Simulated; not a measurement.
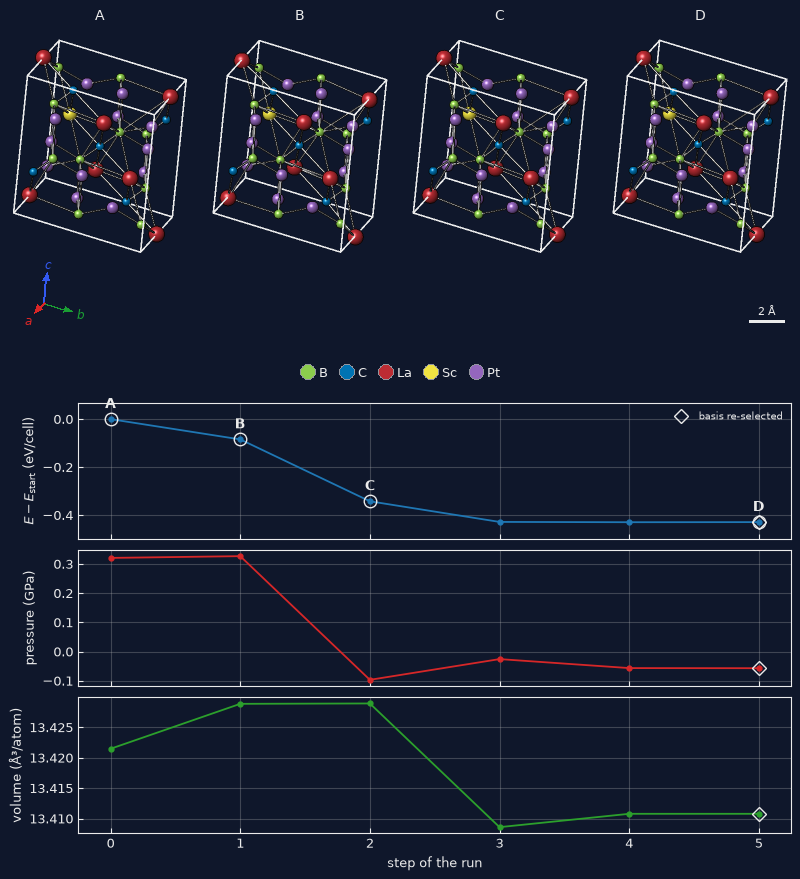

Frames of a relaxation of a crystal of La4ScB10Pt10C5 (set up in P1), marked on the history of the run. Style: ball-and-stick. Shown: the cell of the calculation (origin shifted), slightly off an axis.

Level of theory: DFT PBE, scalar-relativistic, plane waves, PAW. Set-up: plane-wave cutoff 420 eV; k-point mesh 4 × 4 × 4; occupations gaussian; smearing width 0.05 eV; no spin polarisation; cell and atoms relaxed; force threshold 0.03 eV/Å; at most 45 steps.

**Describe the path.**

The energy falls by 0.429 eV per cell of the calculation in 4 accepted moves (5 points after the start). Largest force component: 0.96 eV/Å at the start, 0.01 eV/Å at the end. Pressure: 0.32 GPa at the start and −0.06 GPa at the end. The SCF was repeated once at an unchanged geometry on a basis and grid sized afresh for the cell, which shifted the energy by 0.4 meV per cell of the calculation at most. A C atom moves most relative to the cell: 0.16 Å along [−2 −3 1]. By element the largest moves are C 0.16 Å, B 0.07 Å, Pt 0.07 Å, Sc 0.05 Å, La 0.04 Å. The volume changes by −0.1 %, with a = b 8.147 → 8.150 Å (0.0 %), c 8.147 → 8.149 Å (0.0 %), α 97.3° → 97.0°, β 115.9° → 116.1°, γ 115.9° → 116.1°. Some distances before and after: C–Sc 2.774 → 2.583 Å, C–La 2.721 → 2.879 Å, C–Sc 2.724 → 2.579 Å, C–Sc 2.697 → 2.583 Å. Bond angles that change, for instance: B–C–B 178.8° → 171.8°, B–C–B 178.3° → 171.8°, B–C–La 91.3° → 85.9°. The run took 7.2 min on 8 threads of Arm Neoverse V1, on a shared host, peak memory 4 GiB. Energy changes below include the shifts from bases selected anew. From step 0 to 1: a La atom moves most (0.19 Å), energy −84.4 meV per cell of the calculation. From step 1 to 2: a La atom moves most (0.19 Å), energy −0.258 eV per cell of the calculation. From step 2 to 5: a C atom moves most (0.07 Å), volume −0.1 %, energy −86.8 meV per cell of the calculation.

```json
{"step": "0", "E − E(0), meV/atom": "0.00", "largest force component, eV/Å": "0.9610", "pressure, GPa": "0.32", "volume, Å³/atom": "13.421", "note": ""}
{"step": "1", "E − E(0), meV/atom": "-2.81", "largest force component, eV/Å": "0.9528", "pressure, GPa": "0.33", "volume, Å³/atom": "13.429", "note": ""}
{"step": "2", "E − E(0), meV/atom": "-11.40", "largest force component, eV/Å": "0.4000", "pressure, GPa": "-0.10", "volume, Å³/atom": "13.429", "note": ""}
{"step": "3", "E − E(0), meV/atom": "-14.26", "largest force component, eV/Å": "0.0417", "pressure, GPa": "-0.03", "volume, Å³/atom": "13.409", "note": ""}
{"step": "4", "E − E(0), meV/atom": "-14.31", "largest force component, eV/Å": "0.0101", "pressure, GPa": "-0.06", "volume, Å³/atom": "13.411", "note": ""}
{"step": "5", "E − E(0), meV/atom": "-14.29", "largest force component, eV/Å": "0.0103", "pressure, GPa": "-0.06", "volume, Å³/atom": "13.411", "note": "same geometry, new basis"}
```
